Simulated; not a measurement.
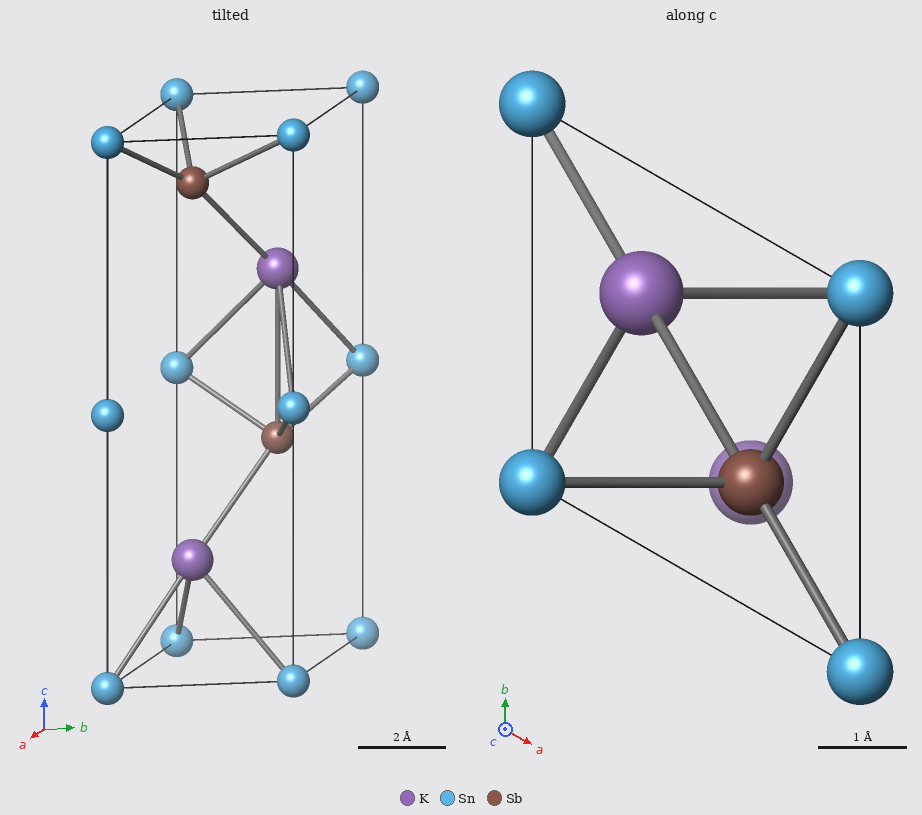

Drawn in the ball-and-stick manner and seen slightly off an axis and along the c axis. The frame is the conventional unit cell; atoms at its boundary are shown with their periodic copies. Cell: a = 4.350 Å, b = 4.350 Å, c = 13.141 Å, α = 90.00°, β = 90.00°, γ = 120.00°.

Describe the crystal.

- The material is KSnSb.
- The space group is P6_3mc (No. 186); the lattice is primitive hexagonal.
- Content of the cell: 2 K, 2 Sn, 2 Sb (Z = 2).
- K is linked to four Sb and three Sn (about 3.5 to 4.1 Å to Sb, 3.7 Å to Sn). Sn is coordinated by three K and three Sb in a distorted trigonal prismatic arrangement (about 3.7 Å to K, 2.9 Å to Sb). Around each Sb lie four K and three Sn (about 3.5 to 4.1 Å to K, 2.9 Å to Sn).
- With all bonds counted the structure is a three-dimensional framework. Leaving out the bonds to K, what remains is SnSb layers parallel to (001).

Its origin is a structure as deposited in the Crystallography Open Database. Earlier steps of the study may have refined or changed the cell and positions. It went into a calculation with the program.

Timing: the run behind this (6 atoms in its input) took 47 s (wall time) on 2 threads (processor not recorded). The program was a development build.
